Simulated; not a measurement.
# Al$_{16}$BiN$_{14}$: geometry relaxation (part 1 of 3)

Al$_{16}$BiN$_{14}$ (defect cell, 31 atoms in the cell), computed with DFT PBE, scalar-relativistic, plane waves, PAW, no spin polarisation.

The structure derives from a Materials Project entry. It belongs to a series of runs on one base structure; here: Bi after trading places with the vacancy, charge +0, atoms relaxed.

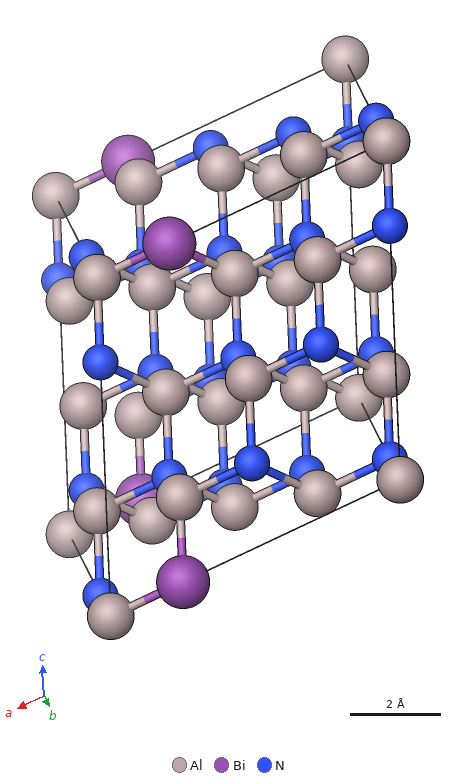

Fig. 1: The structure as given in the input (ball-and-stick view of the cell of the calculation, seen at an oblique angle). An atom can appear more than once, as a periodic image.

Summary

- outcome: converged
- electrons treated: 133
- free energy: −26401.3491 eV
- Fermi energy: 10.254 eV
- gap on the k-point mesh: none (metallic)
- final volume: 341.47 Å³
- largest force (length of the vector) at the end: 0.022 eV/Å
- hardware: 4 threads of Intel Xeon (Granite Rapids), 32 GiB of memory available, shared host
- wall time: 16 s (CPU time 58 s)
- peak memory: 0.9 GiB

Notes

Spin–orbit coupling is left out, which matters for Bi. The cell holds an odd number of electrons but the run has no spin polarisation. The k-point mesh may be coarse for a cell of this size, so the results may not be converged.

The input
```yaml
crystal:
  lattice:
    - [4.4031742003, -4.4031742003, -4.4031742003]
    - [-4.4031742003, -4.4031742003, 4.4031742003]
    - [-4.4031742003, 4.4031742003, -4.4031742003]
  atoms:
    - { symbol: Al, position: [0.25, 0.25, 0.5] }
    - { symbol: Al, position: [0.25, 0.5, 0.25] }
    - { symbol: Al, position: [0.25, 0.75, 0.0] }
    - { symbol: Al, position: [0.0, 0.25, 0.75] }
    - { symbol: Al, position: [0.25, 0.0, 0.75] }
    - { symbol: Al, position: [0.0, 0.5, 0.5] }
    - { symbol: Al, position: [0.0, 0.75, 0.25] }
    - { symbol: Al, position: [0.75, 0.25, 0.0] }
    - { symbol: Al, position: [1.0, 1.0, 1.0] }
    - { symbol: Al, position: [0.75, 0.5, 0.75] }
    - { symbol: Al, position: [0.75, 0.75, 0.5] }
    - { symbol: Al, position: [0.5, 0.25, 0.25] }
    - { symbol: Al, position: [0.75, 0.0, 0.25] }
    - { symbol: Al, position: [0.5, 0.5, 0.0] }
    - { symbol: Al, position: [0.5, 0.75, 0.75] }
    - { symbol: Al, position: [0.5, 0.0, 0.5] }
    - { symbol: Bi, position: [-0.25, 0.0, 0.0] }
    - { symbol: "N", position: [0.0, 0.5, 0.25] }
    - { symbol: "N", position: [0.0, 0.75, 0.0] }
    - { symbol: "N", position: [0.75, 0.25, 0.75] }
    - { symbol: "N", position: [0.0, 0.0, 0.75] }
    - { symbol: "N", position: [0.75, 0.5, 0.5] }
    - { symbol: "N", position: [0.75, 0.75, 0.25] }
    - { symbol: "N", position: [0.5, 0.25, 0.0] }
    - { symbol: "N", position: [0.5, 0.5, 0.75] }
    - { symbol: "N", position: [0.5, 0.75, 0.5] }
    - { symbol: "N", position: [0.25, 0.25, 0.25] }
    - { symbol: "N", position: [0.5, 0.0, 0.25] }
    - { symbol: "N", position: [0.25, 0.5, 0.0] }
    - { symbol: "N", position: [0.25, 0.75, 0.75] }
    - { symbol: "N", position: [0.25, 0.0, 0.5] }
basis:
  ecutwfc: 420
  xc_grid: 2
kpoints:
  mp_grid: { grid: [2, 2, 2], shift: [0.5, 0.5, 0.5] }
hamiltonian:
  xc: pbe
scf:
  occupations: { method: gaussian, width: 0.02 }
output:
  forces: true
  stress: false
  eigenvalues: true
  write_density: true
  write_potential: true
  elf: true
  volumetric_format: npy
relax:
  adjacent_minimum: "off"
  f_tol: 0.02
  max_steps: 60
```

Run as:
```bash
dft run input.yaml --threads 4 --pin off --max-ram 10240MiB --backend cpu --events-out ev --progress --plain --runs-dir out
```

The program's output
```
Engine: dft, x86_64-unknown-linux-gnu
Pseudopotentials: kind: paw
Pseudopotential: Al, paw, valence charge 3, recommended cutoff 420 eV (normal), Al.paw
Pseudopotential: Bi, paw, valence charge 15, recommended cutoff 420 eV (normal), Bi.paw
Pseudopotential: N, paw, valence charge 5, recommended cutoff 420 eV (normal), N.paw
Functional definition: PBE
  parameter kappa = 0.804
  parameter beta = 0.06672455060314922
  exchange = pbe_x(kappa = kappa, mu = beta*pi^2/3)
  correlation = pbe_c(beta = beta)
Crystal: 31 atoms, lattice volume = 341.474 Å³
Basis set: ecut = 420 eV, 6699 PW (Γ), exchange–correlation on 108×108×108 points (8 copies of the dense FFT grid, shifted against one another)
Bands: 98, of which v1, the nominal top of the filled ones, is band 67 counted from 1 (66 counted from 0)
Symmetry: 2 space group operations
Space group: Cm (ITA 8), of the structure as read, at distance tolerance 7.0e-5 Å
k-points: 3 of 8 (time reversal used)
Non-local potential: Al, projectors of the file, l = 0: 2, l = 1: 2, l = 2: 1
Non-local potential: Bi, projectors of the file, l = 0: 2, l = 1: 2, l = 2: 2, l = 3: 2
Non-local potential: N, projectors of the file, l = 0: 2, l = 1: 2, l = 2: 1
PAW form: soft (Blöchl's): semilocal exchange-correlation on the pseudo side does not see the compensation charge
PAW one-centre angular grid: Al, 110 points (default); XC on 64 Gauss nodes
PAW one-centre angular grid: Bi, 590 points (default); XC on 64 Gauss nodes
PAW one-centre angular grid: N, 110 points (default); XC on 64 Gauss nodes
Initial density: superposition of atomic densities (neutral atoms: chi_scale 0, normalization atom), corrected by the library's trained network
Initial wavefunctions: pseudopotential atomic-orbital guess
Functional: x = pbe(κ = 0.804, μ = 0.2195149727645171), c = pbe(β = 0.06672455060314922)
SCF iter   1: F=—  HF=-26384.844809 eV  |F-HF|=—  |Δ(HF+E_count)|=         —  Δρ=1.25e-2  dr2=2.65e0  ethr=1.77e-3  ⟨swp⟩=6.0  Hψ=1346  notcnv=0  defer=47
preconditioner: auto → Resta (q_TF=auto, 2.332 Å⁻¹)  ε∞=4.1  [insulator: Δε(μ)=0.375 eV  Ē_g=12.643 eV  σ=0.020 eV  W_gap=0.50  n_scr=78 (ndim 8)  ℏωp=22.3 eV  f_vac=0.000  D(μ)=28.21/eV (n_scr^D=320)  ε∞_Penn≈4.1]
SCF iter   2: F=—  HF=-26384.149029 eV  |F-HF|=—  |Δ(HF+E_count)|=   6.96e-1  Δρ=6.66e-3  dr2=6.05e-1  ethr=1.77e-3  ⟨swp⟩=3.0  Hψ=370  notcnv=0  defer=77
SCF iter   3: F=—  HF=-26383.967750 eV  |F-HF|=—  |Δ(HF+E_count)|=   1.81e-1  Δρ=4.13e-3  dr2=1.22e-1  ethr=4.55e-4  ⟨swp⟩=3.3  Hψ=384  notcnv=0  defer=80
SCF iter   4: F=—  HF=-26383.946349 eV  |F-HF|=—  |Δ(HF+E_count)|=   2.14e-2  Δρ=1.47e-3  dr2=9.88e-3  ethr=9.16e-5  ⟨swp⟩=2.0  Hψ=353  notcnv=0  defer=80
SCF iter   5: F=—  HF=-26383.945847 eV  |F-HF|=—  |Δ(HF+E_count)|=   5.03e-4  Δρ=1.26e-3  dr2=9.79e-3  ethr=7.43e-6  ⟨swp⟩=2.0  Hψ=406  notcnv=0  defer=80
SCF iter   6: F=—  HF=-26383.944566 eV  |F-HF|=—  |Δ(HF+E_count)|=   1.28e-3  Δρ=2.43e-4  dr2=2.97e-4  ethr=7.36e-6  ⟨swp⟩=2.3  Hψ=331  notcnv=0  defer=80
SCF iter   7: F=-26383.944554 eV  HF=-26383.944557 eV  |F-HF|=2.95e-6  |Δ(HF+E_count)|=   9.56e-6  Δρ=4.86e-5  dr2=9.58e-6  ethr=7.52e-9  ⟨swp⟩=23.0  Hψ=3249  notcnv=0
SCF 1 converged in 7 iterations: F = -26383.944554 eV  dr2 = 9.58e-6
  greatest PAW one-centre occupation: 0.987 electrons in one spin orbital (limit 2), on the Bi atom at site 16 (counted from 0), in its partial waves of l = 2
relax step   1: F+E_penalty+E_count = -26383.94455383 eV  Δ(F+E_penalty+E_count) = +0.000e0 eV  max|allowed force component| = 1.234e1 eV/Å  Δτ_max = 0.0000 Å  (7 SCF iters, dr2 threshold 1.00e-5 eV, accepted)
Initial density: handed on by an earlier stage of this run
Initial wavefunctions: those handed on with the density
iter 1 solved again at ethr=3.73e-4 eV; its pass at ethr=3.10e-3 eV (dr2=4.95e-1 eV) is discarded
SCF iter   1: F=—  HF=-26395.184499 eV  |F-HF|=—  |Δ(HF+E_count)|=         —  Δρ=1.18e-2  dr2=5.00e-1  ethr=3.73e-4  ⟨swp⟩=1.0  Hψ=1143  notcnv=0  defer=72
preconditioner: auto → Resta (q_TF=auto, 2.332 Å⁻¹)  ε∞=4.1  [insulator: Δε(μ)=0.044 eV  Ē_g=12.611 eV  σ=0.020 eV  W_gap=0.87  n_scr=78 (ndim 8)  ℏωp=22.3 eV  f_vac=0.000  D(μ)=12.06/eV (n_scr^D=86)  ε∞_Penn≈4.1]
SCF iter   2: F=—  HF=-26395.145605 eV  |F-HF|=—  |Δ(HF+E_count)|=   3.89e-2  Δρ=5.90e-3  dr2=7.39e-2  ethr=3.73e-4  ⟨swp⟩=3.0  Hψ=371  notcnv=0  defer=72
SCF iter   3: F=—  HF=-26395.139555 eV  |F-HF|=—  |Δ(HF+E_count)|=   6.05e-3  Δρ=3.03e-3  dr2=1.82e-2  ethr=5.55e-5  ⟨swp⟩=3.0  Hψ=452  notcnv=0  defer=79
SCF iter   4: F=—  HF=-26395.140350 eV  |F-HF|=—  |Δ(HF+E_count)|=   7.95e-4  Δρ=1.90e-3  dr2=1.02e-2  ethr=1.37e-5  ⟨swp⟩=2.0  Hψ=394  notcnv=0  defer=79
SCF iter   5: F=—  HF=-26395.138502 eV  |F-HF|=—  |Δ(HF+E_count)|=   1.85e-3  Δρ=4.08e-4  dr2=5.82e-4  ethr=7.65e-6  ⟨swp⟩=2.3  Hψ=361  notcnv=0  defer=79
SCF iter   6: F=—  HF=-26395.138425 eV  |F-HF|=—  |Δ(HF+E_count)|=   7.71e-5  Δρ=1.33e-4  dr2=8.55e-5  ethr=7.52e-8  ⟨swp⟩=20.7  Hψ=3097  notcnv=0
SCF iter   7: F=-26395.138409 eV  HF=-26395.138411 eV  |F-HF|=2.12e-6  |Δ(HF+E_count)|=   1.47e-5  Δρ=2.85e-5  dr2=4.92e-6  ethr=6.43e-8  ⟨swp⟩=13.0  Hψ=2642  notcnv=0
SCF 2 converged in 7 iterations: F = -26395.138409 eV  dr2 = 4.92e-6
  greatest PAW one-centre occupation: 0.984 electrons in one spin orbital (limit 2), on the Bi atom at site 16 (counted from 0), in its partial waves of l = 2
relax step   2: F+E_penalty+E_count = -26395.13840855 eV  Δ(F+E_penalty+E_count) = -1.119e1 eV  max|allowed force component| = 5.624e0 eV/Å  Δτ_max = 0.1950 Å  (7 SCF iters, dr2 threshold 1.00e-4 eV, accepted)
iter 1 solved again at ethr=2.97e-4 eV; its pass at ethr=3.10e-3 eV (dr2=3.95e-1 eV) is discarded
SCF iter   1: F=—  HF=-26399.819598 eV  |F-HF|=—  |Δ(HF+E_count)|=         —  Δρ=9.73e-3  dr2=3.99e-1  ethr=2.97e-4  ⟨swp⟩=1.0  Hψ=1096  notcnv=0  defer=73
preconditioner: auto → Resta (q_TF=auto, 2.332 Å⁻¹)  ε∞=3.9  [insulator: Δε(μ)=0.092 eV  Ē_g=13.700 eV  σ=0.020 eV  W_gap=1.00  n_scr=78 (ndim 8)  ℏωp=23.2 eV  f_vac=0.000  D(μ)=0.20/eV (n_scr^D=0)  ε∞_Penn≈3.9]
SCF iter   2: F=—  HF=-26399.746963 eV  |F-HF|=—  |Δ(HF+E_count)|=   7.26e-2  Δρ=5.20e-3  dr2=1.00e-1  ethr=2.97e-4  ⟨swp⟩=3.0  Hψ=375  notcnv=0  defer=73
SCF iter   3: F=—  HF=-26399.727862 eV  |F-HF|=—  |Δ(HF+E_count)|=   1.91e-2  Δρ=1.73e-3  dr2=1.11e-2  ethr=7.54e-5  ⟨swp⟩=2.0  Hψ=376  notcnv=0  defer=76
SCF iter   4: F=—  HF=-26399.725425 eV  |F-HF|=—  |Δ(HF+E_count)|=   2.44e-3  Δρ=4.53e-4  dr2=7.82e-4  ethr=8.37e-6  ⟨swp⟩=2.3  Hψ=492  notcnv=0  defer=77
SCF iter   5: F=—  HF=-26399.725314 eV  |F-HF|=—  |Δ(HF+E_count)|=   1.11e-4  Δρ=1.39e-4  dr2=6.93e-5  ethr=5.88e-7  ⟨swp⟩=2.0  Hψ=390  notcnv=0  defer=77
SCF iter   6: F=-26399.725306 eV  HF=-26399.725308 eV  |F-HF|=1.28e-6  |Δ(HF+E_count)|=   6.50e-6  Δρ=4.82e-5  dr2=7.22e-6  ethr=5.21e-8  ⟨swp⟩=20.7  Hψ=3223  notcnv=0
SCF 3 converged in 6 iterations: F = -26399.725306 eV  dr2 = 7.22e-6
relax step   3: F+E_penalty+E_count = -26399.72530623 eV  Δ(F+E_penalty+E_count) = -4.587e0 eV  max|allowed force component| = 2.466e0 eV/Å  Δτ_max = 0.1948 Å  (6 SCF iters, dr2 threshold 1.00e-4 eV, accepted)
iter 1 solved again at ethr=2.68e-4 eV; its pass at ethr=3.10e-3 eV (dr2=3.56e-1 eV) is discarded
SCF iter   1: F=—  HF=-26401.045000 eV  |F-HF|=—  |Δ(HF+E_count)|=         —  Δρ=9.42e-3  dr2=3.58e-1  ethr=2.68e-4  ⟨swp⟩=1.7  Hψ=1125  notcnv=0  defer=68
preconditioner: auto → Resta (q_TF=auto, 2.332 Å⁻¹)  ε∞=3.9  [insulator: Δε(μ)=0.110 eV  Ē_g=13.637 eV  σ=0.020 eV  W_gap=1.00  n_scr=78 (ndim 8)  ℏωp=23.2 eV  f_vac=0.000  D(μ)=0.02/eV (n_scr^D=0)  ε∞_Penn≈3.9]
SCF iter   2: F=—  HF=-26400.976618 eV  |F-HF|=—  |Δ(HF+E_count)|=   6.84e-2  Δρ=5.01e-3  dr2=8.03e-2  ethr=2.68e-4  ⟨swp⟩=2.7  Hψ=355  notcnv=0  defer=68
SCF iter   3: F=—  HF=-26400.963336 eV  |F-HF|=—  |Δ(HF+E_count)|=   1.33e-2  Δρ=1.95e-3  dr2=1.27e-2  ethr=6.04e-5  ⟨swp⟩=2.3  Hψ=391  notcnv=0  defer=74
SCF iter   4: F=—  HF=-26400.960980 eV  |F-HF|=—  |Δ(HF+E_count)|=   2.36e-3  Δρ=4.38e-4  dr2=5.51e-4  ethr=9.56e-6  ⟨swp⟩=2.0  Hψ=442  notcnv=0  defer=74
SCF iter   5: F=—  HF=-26400.960994 eV  |F-HF|=—  |Δ(HF+E_count)|=   1.44e-5  Δρ=1.14e-4  dr2=3.72e-5  ethr=7.52e-8  ⟨swp⟩=20.0  Hψ=3036  notcnv=0
SCF iter   6: F=-26400.960994 eV  HF=-26400.960994 eV  |F-HF|=1.91e-7  |Δ(HF+E_count)|=   8.57e-8  Δρ=3.65e-5  dr2=3.37e-6  ethr=2.80e-8  ⟨swp⟩=12.3  Hψ=2557  notcnv=0
SCF 4 converged in 6 iterations: F = -26400.960994 eV  dr2 = 3.37e-6
relax step   4: F+E_penalty+E_count = -26400.96099394 eV  Δ(F+E_penalty+E_count) = -1.236e0 eV  max|allowed force component| = 1.068e0 eV/Å  Δτ_max = 0.2000 Å  (6 SCF iters, dr2 threshold 1.00e-4 eV, accepted)
SCF iter   1: F=—  HF=-26401.348526 eV  |F-HF|=—  |Δ(HF+E_count)|=         —  Δρ=5.27e-3  dr2=1.31e-1  ethr=8.44e-4  ⟨swp⟩=4.0  Hψ=737  notcnv=0  defer=74
preconditioner: auto → Resta (q_TF=auto, 2.332 Å⁻¹)  ε∞=3.9  [insulator: Δε(μ)=0.101 eV  Ē_g=13.585 eV  σ=0.020 eV  W_gap=1.00  n_scr=78 (ndim 8)  ℏωp=23.2 eV  f_vac=0.000  D(μ)=0.06/eV (n_scr^D=0)  ε∞_Penn≈3.9]
SCF iter   2: F=—  HF=-26401.322394 eV  |F-HF|=—  |Δ(HF+E_count)|=   2.61e-2  Δρ=2.59e-3  dr2=2.33e-2  ethr=9.83e-5  ⟨swp⟩=2.7  Hψ=487  notcnv=0  defer=74
SCF iter   3: F=—  HF=-26401.318547 eV  |F-HF|=—  |Δ(HF+E_count)|=   3.85e-3  Δρ=1.04e-3  dr2=3.31e-3  ethr=1.75e-5  ⟨swp⟩=2.3  Hψ=372  notcnv=0  defer=74
SCF iter   4: F=—  HF=-26401.318075 eV  |F-HF|=—  |Δ(HF+E_count)|=   4.72e-4  Δρ=2.54e-4  dr2=1.89e-4  ethr=2.49e-6  ⟨swp⟩=2.0  Hψ=372  notcnv=0  defer=74
SCF iter   5: F=-26401.318078 eV  HF=-26401.318082 eV  |F-HF|=4.67e-6  |Δ(HF+E_count)|=   7.71e-6  Δρ=6.13e-5  dr2=1.22e-5  ethr=7.52e-8  ⟨swp⟩=18.3  Hψ=2798  notcnv=0
SCF 5 converged in 5 iterations: F = -26401.318078 eV  dr2 = 1.22e-5
relax step   5: F+E_penalty+E_count = -26401.31807773 eV  Δ(F+E_penalty+E_count) = -3.571e-1 eV  max|allowed force component| = 2.681e-1 eV/Å  Δτ_max = 0.0831 Å  (5 SCF iters, dr2 threshold 1.00e-4 eV, accepted)
SCF iter   1: F=—  HF=-26401.332222 eV  |F-HF|=—  |Δ(HF+E_count)|=         —  Δρ=4.70e-3  dr2=7.98e-2  ethr=6.38e-4  ⟨swp⟩=4.0  Hψ=705  notcnv=0  defer=77
preconditioner: auto → Resta (q_TF=auto, 2.332 Å⁻¹)  ε∞=3.9  [insulator: Δε(μ)=0.094 eV  Ē_g=13.561 eV  σ=0.020 eV  W_gap=1.00  n_scr=78 (ndim 8)  ℏωp=23.2 eV  f_vac=0.000  D(μ)=0.16/eV (n_scr^D=0)  ε∞_Penn≈3.9]
SCF iter   2: F=—  HF=-26401.314823 eV  |F-HF|=—  |Δ(HF+E_count)|=   1.74e-2  Δρ=2.18e-3  dr2=1.47e-2  ethr=6.00e-5  ⟨swp⟩=3.0  Hψ=531  notcnv=0  defer=77
SCF iter   3: F=—  HF=-26401.312117 eV  |F-HF|=—  |Δ(HF+E_count)|=   2.71e-3  Δρ=9.48e-4  dr2=2.73e-3  ethr=1.10e-5  ⟨swp⟩=2.0  Hψ=352  notcnv=0  defer=77
SCF iter   4: F=—  HF=-26401.311538 eV  |F-HF|=—  |Δ(HF+E_count)|=   5.79e-4  Δρ=1.93e-4  dr2=9.73e-5  ethr=2.05e-6  ⟨swp⟩=2.0  Hψ=359  notcnv=0  defer=77
SCF iter   5: F=—  HF=-26401.311545 eV  |F-HF|=—  |Δ(HF+E_count)|=   7.23e-6  Δρ=5.69e-5  dr2=1.07e-5  ethr=7.31e-8  ⟨swp⟩=2.0  Hψ=387  notcnv=0  defer=77
SCF iter   6: F=-26401.311544 eV  HF=-26401.311544 eV  |F-HF|=3.19e-7  |Δ(HF+E_count)|=   1.02e-6  Δρ=2.02e-5  dr2=1.08e-6  ethr=3.40e-9  ⟨swp⟩=20.0  Hψ=2640  notcnv=0
SCF 6 converged in 6 iterations: F = -26401.311544 eV  dr2 = 1.08e-6
  Residual-converged pass: ⟨swp⟩=1.0  Hψ=306  notcnv=0  max |occ|·‖R‖ = 6.9e-9 eV (tolerance 1.0e-8 eV)  dr2=1.08e-6  dr2_onsite=5.15e-8  max |Δocc| = 3.2e-13
  greatest PAW one-centre occupation: 0.985 electrons in one spin orbital (limit 2), on the Bi atom at site 16 (counted from 0), in its partial waves of l = 2
relax step   6: F+E_penalty+E_count = -26401.31154404 eV  Δ(F+E_penalty+E_count) = +6.534e-3 eV  max|allowed force component| = 3.232e-1 eV/Å  Δτ_max = 0.0661 Å  (6 SCF iters, dr2 threshold 4.53e-6 eV, rejected (line search))
SCF iter   1: F=—  HF=-26401.358172 eV  |F-HF|=—  |Δ(HF+E_count)|=         —  Δρ=3.03e-3  dr2=3.42e-2  ethr=2.54e-4  ⟨swp⟩=4.3  Hψ=590  notcnv=0  defer=77
preconditioner: auto → Resta (q_TF=auto, 2.332 Å⁻¹)  ε∞=3.9  [insulator: Δε(μ)=0.102 eV  Ē_g=13.582 eV  σ=0.020 eV  W_gap=1.00  n_scr=78 (ndim 8)  ℏωp=23.2 eV  f_vac=0.000  D(μ)=0.06/eV (n_scr^D=0)  ε∞_Penn≈3.9]
SCF iter   2: F=—  HF=-26401.350799 eV  |F-HF|=—  |Δ(HF+E_count)|=   7.37e-3  Δρ=1.47e-3  dr2=6.89e-3  ethr=2.57e-5  ⟨swp⟩=3.0  Hψ=489  notcnv=0  defer=77
SCF iter   3: F=—  HF=-26401.349467 eV  |F-HF|=—  |Δ(HF+E_count)|=   1.33e-3  Δρ=6.37e-4  dr2=1.27e-3  ethr=5.18e-6  ⟨swp⟩=2.0  Hψ=354  notcnv=0  defer=77
SCF iter   4: F=—  HF=-26401.349253 eV  |F-HF|=—  |Δ(HF+E_count)|=   2.14e-4  Δρ=1.34e-4  dr2=4.42e-5  ethr=9.56e-7  ⟨swp⟩=2.0  Hψ=363  notcnv=0  defer=77
SCF iter   5: F=—  HF=-26401.349072 eV  |F-HF|=—  |Δ(HF+E_count)|=   1.81e-4  Δρ=3.43e-5  dr2=3.45e-6  ethr=3.32e-8  ⟨swp⟩=2.0  Hψ=392  notcnv=0  defer=77
SCF iter   6: F=—  HF=-26401.349072 eV  |F-HF|=—  |Δ(HF+E_count)|=   4.28e-8  Δρ=1.30e-5  dr2=4.54e-7  ethr=2.59e-9  ⟨swp⟩=2.0  Hψ=401  notcnv=0  defer=77
SCF iter   7: F=-26401.349072 eV  HF=-26401.349072 eV  |F-HF|=9.63e-9  |Δ(HF+E_count)|=   2.77e-8  Δρ=3.45e-6  dr2=2.82e-8  ethr=7.52e-11  ⟨swp⟩=18.7  Hψ=2418  notcnv=0
SCF 7 converged in 7 iterations: F = -26401.349072 eV  dr2 = 2.82e-8
relax step   7: F+E_penalty+E_count = -26401.34907211 eV  Δ(F+E_penalty+E_count) = -3.099e-2 eV  max|allowed force component| = 1.896e-2 eV/Å  Δτ_max = 0.0330 Å  (7 SCF iters, accepted)
```

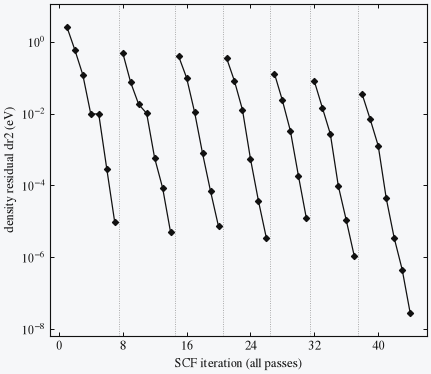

Fig. 2: Convergence of the self-consistent field: density residual dr2 against the SCF iteration. The dotted lines part the SCF passes of the relaxation: geometry steps, rejected trials and re-solves on a re-selected basis. The 7 passes take 5 to 7 iterations each, 44 in all.
